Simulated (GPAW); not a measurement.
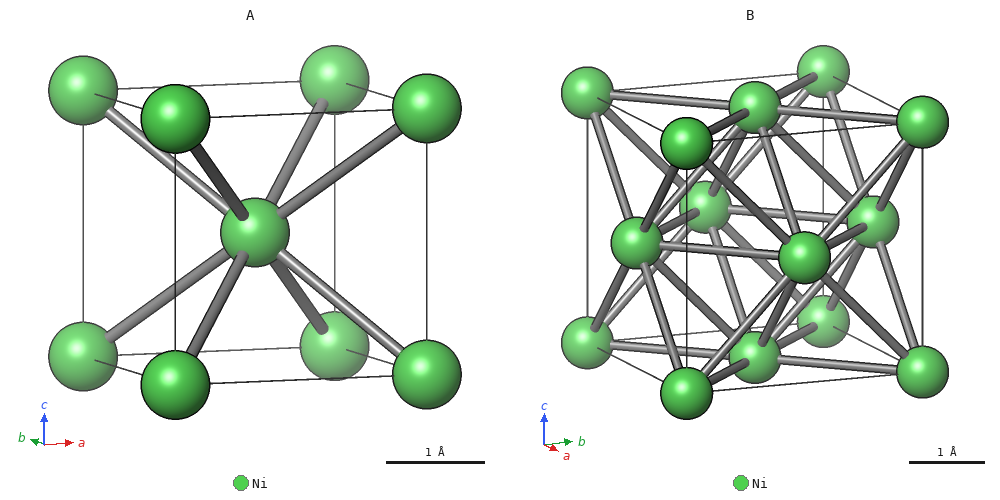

Two structures of Ni, each relaxed (cell and atoms) at zero pressure; conventional cells in solid outline, small ones repeated, each panel with its own scale. Alike in all runs: GPAW 26.7.0; functional PBEsol; dispersion D3; potentials PAW data sets generated in the run's folder for this functional; cutoff 600 eV; occupations fermi-dirac, width 0.05 eV; collinear spin, ferromagnetic start; no spin-orbit coupling.

### Name the structure in each panel.

A: body-centred cubic (W type), Im-3m; B: face-centred cubic (Cu type), Fm-3m.

### Which of these is lowest in energy, and how far above it do the others lie?

B, then A (+122 meV/atom), static energies at zero smearing.

### Collect the results in a table.

| panel | space group | E − E(lowest) (meV/atom) | volume (Å³/atom) | moment (μB/atom) |
| --- | --- | --- | --- | --- |
| B | Fm-3m | 0 | 10.2 | 0.63 |
| A | Im-3m | 122 | 10.3 | 0.56 |

The starts are database entries or structure types tried for this composition, and the most stable form need not be among them. Each run keeps the magnetic state that it reached from its start.

Caveat: each step starts from the last one's moments, so a moment once lost doesn't come back; the grids may change between steps.

Run times: of two timed runs behind this (PBEsol+D3 cell relaxation), the shorter needed 68 s of wall time and the longer 1.9 min, on one thread of Arm Neoverse V1 or Intel Xeon Platinum 8175M (Skylake/Cascade Lake). The hosts were shared with other jobs.
